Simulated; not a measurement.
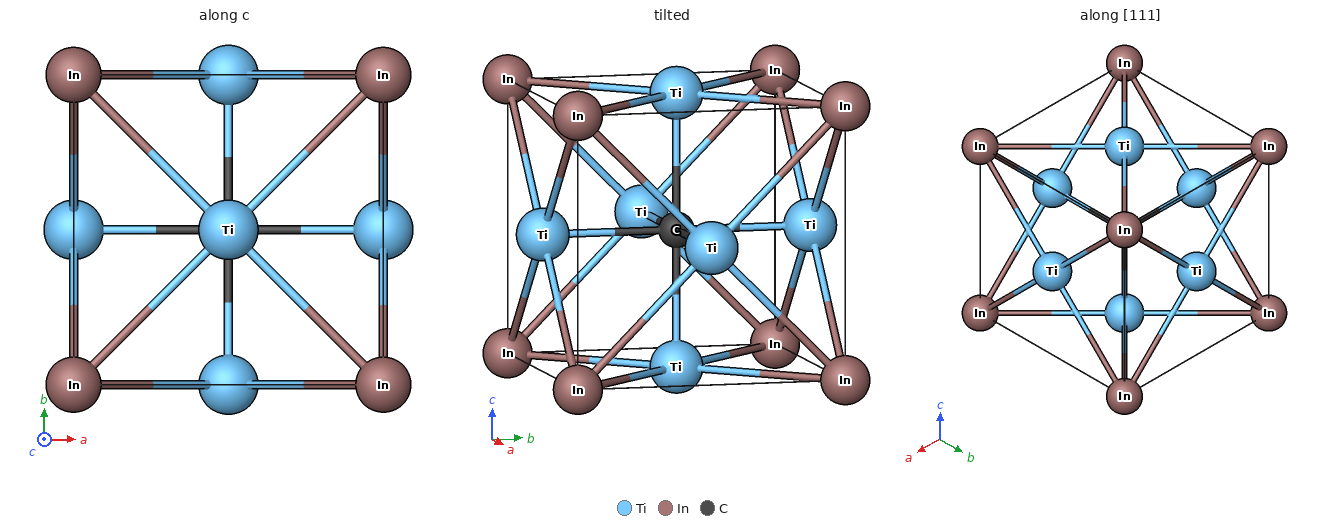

Figure: ball-and-stick view along the c axis, slightly off an axis and along [111]. The edges of the conventional unit cell are marked.

Connected in the drawing: C–Ti up to 2.68 Å, In–Ti up to 3.45 Å (cut-off distances).

Find the formula by counting the atoms in the cell.

Ti$_{3}$InC. The cell holds 3 Ti, 1 In, 1 C, counting shared atoms by their share.

Which of the Bravais lattices applies?

Primitive cubic.

State the space group and its number.

Pm-3m (No. 221), with Ti on 3c, In on 1a and C on 1b.

Which prototype does it follow?

Cubic antiperovskite.

What kind of network do the bonds form?

The bonds build a three-dimensional framework.

The structure was taken from a structure listed in the Materials Project. Earlier steps of the study may have refined or changed the cell and positions. It went into a calculation with the program.

Cost: the PBE single point behind this (5 atoms in its input) took 69 s of wall time on one thread (processor not recorded). The program was a development build.
